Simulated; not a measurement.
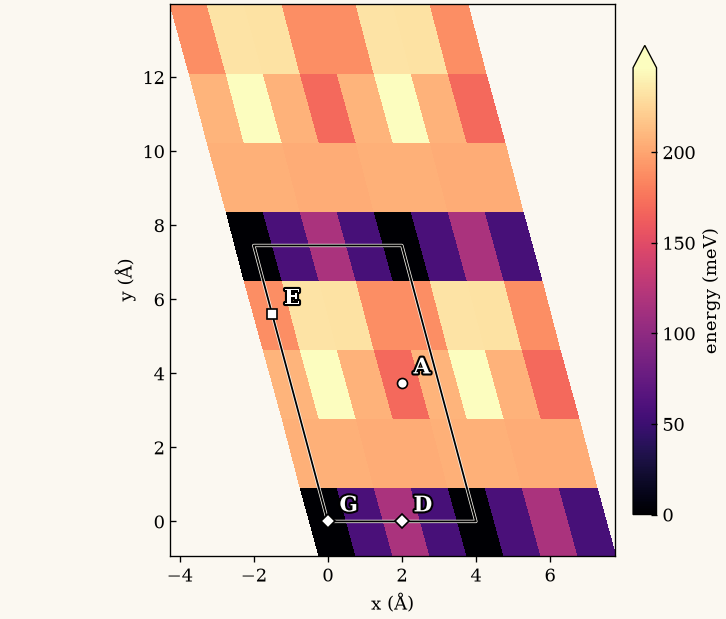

Cu on a GaAs(101) slab cut from the P6_3mc phase, its upper half relaxed before the scan (8 atoms of substrate and one adsorbate in a 1 × 1 cell). 
- Cu is moved over the surface cell at a fixed height above a rigid substrate; the origin of the map has the adsorbate above As8; the height is held at 3.40 Å.
- Places are given modulo a cell vector. The map is drawn in real space over the plane of the surface.
- Grid: 4 × 4 points.
- Energies: meV, counted from the lowest grid point.
- Energies and slopes of some neighbouring points disagree (a jump in structure or state, or too coarse a mesh). The magnetic moment jumps between some neighbouring points. With one adsorbate in each 1 × 1 cell, its nearest image is 4.0 Å away, so neighbouring adsorbates interact. At a fixed height the lowest place need not be the adsorption site.
- Level of theory: DFT PBE+D3(BJ), scalar-relativistic, plane waves, PAW. Settings: cutoff 420 eV, k-mesh 7×4×1, gaussian smearing 0.05 eV, spin-polarised.

In the figure: one coloured cell a grid point, the outline of one cell of the 2 × 2 shown, one colour for all values above the top of the scale, lettered points.

Rank the lettered points by energy, lowest first.

Answer. G (0 meV), D (116 meV), A (169 meV), E (189 meV).

PAW datasets: the set soft_1.

The run behind this (9 atoms in its input) took 47 min of wall time on 4 threads of Arm Neoverse V1. Launch command: `dft run input.yaml --threads 4 --pin off --max-ram 12288MiB --backend cpu --events-out ev --progress --plain --runs-dir out`. The host was shared with other jobs. The program was a development build.
